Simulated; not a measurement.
System: GaCo₃.

Space group P6_3/mmc; spin-polarised. Net moment 10.2 μB in the 8-atom cell of the calculation; not all magnetic orders were tried. r2SCAN tends to overestimate the moments of metals. The cell comes from a database of computed structures, not from a measurement.

The calculation's input:

```
crystal:
  lattice:
    - [5.0856799673, 0.0, 0.0]
    - [-2.5428399836, 4.4043280472, 0.0]
    - [0.0, 0.0, 4.110543]
  atoms:
    - { symbol: Ga, position: [0.66666667, 0.33333333, 0.25] }
    - { symbol: Ga, position: [0.33333333, 0.66666667, 0.75] }
    - { symbol: Co, position: [0.33139, 0.165695, 0.75], spin: 3.0 }
    - { symbol: Co, position: [0.834305, 0.165695, 0.75], spin: 3.0 }
    - { symbol: Co, position: [0.834305, 0.66861, 0.75], spin: 3.0 }
    - { symbol: Co, position: [0.66861, 0.834305, 0.25], spin: 3.0 }
    - { symbol: Co, position: [0.165695, 0.834305, 0.25], spin: 3.0 }
    - { symbol: Co, position: [0.165695, 0.33139, 0.25], spin: 3.0 }
magnetization:
  spin_polarized: true
basis:
  ecutwfc: 500
  fft_grid_basis: typed
kpoints:
  mp_grid: { grid: [9, 9, 8] }
hamiltonian:
  xc: r2scan
  pseudopotentials: { kind: paw }
scf:
  occupations: { method: gaussian, width: 0.05 }
output:
  forces: true
  stress: true
  eigenvalues: true
  bader: true
  write_density: true
  volumetric_format: npy
  populations: true
  elf: true
```

Run with:

```sh
dft run input.yaml --threads 2 --pin off --max-ram 4096MiB --backend cpu --events-out ev --progress --plain --runs-dir out
```

The picture shows the conventional cell (a = 5.09 Å, b = 5.09 Å, c = 4.11 Å, α = 90.00°, β = 90.00°, γ = 120.00°).

The calculation used an electronic-structure code, DFT r2SCAN, scalar-relativistic, plane waves, PAW.

> Predict the deformation density (crystal less neutral atoms): where will charge gather?

Co–Co (2.52 Å): Δρ is +0.02 e/Å³ at the midpoint.
- Co–Ga (2.53 Å): Δρ is +0.006 e/Å³ at the midpoint.
- Over the whole cell, outside the masked cores, the largest gain, 0.04 e/Å³, lies 1.4 Å from a cobalt nucleus and 1.6 Å from a gallium one, and the largest loss lies at the edge of the masked cores of Ga and Co.
- In all about 0.13 e an atom is rearranged against the free atoms.
- Bader charges: Ga +0.10 and Co −0.03 e. Among metals such charges hang on how the charge between the atoms is shared out.

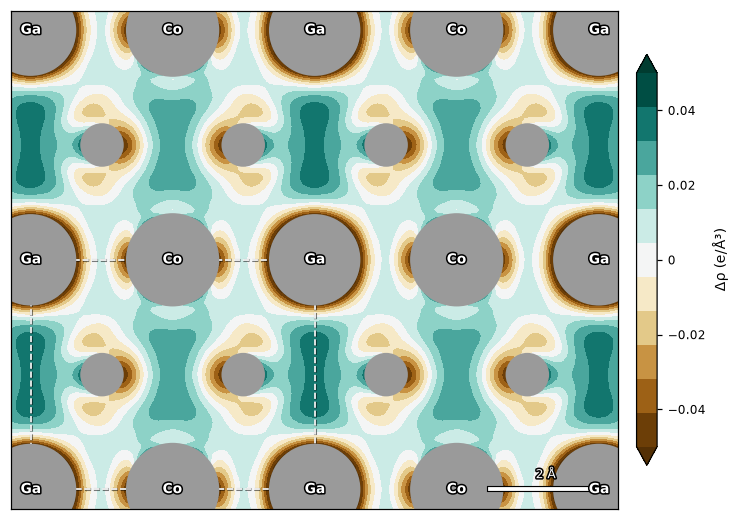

Computed deformation density: a map on the (100) plane of the conventional cell, with grey discs over the atomic cores.

Cores are masked to 0.8 Å (Ga) and 0.8 Å (Co).

In a PAW calculation such maps are meaningful between the atoms, not at the nuclei.

Timing: the run behind this (8 atoms in its input) took 9 min (wall time) on 2 threads of Arm Neoverse N1, with a peak memory of 1.8 GiB. The host was shared with other jobs. The program was a development build.
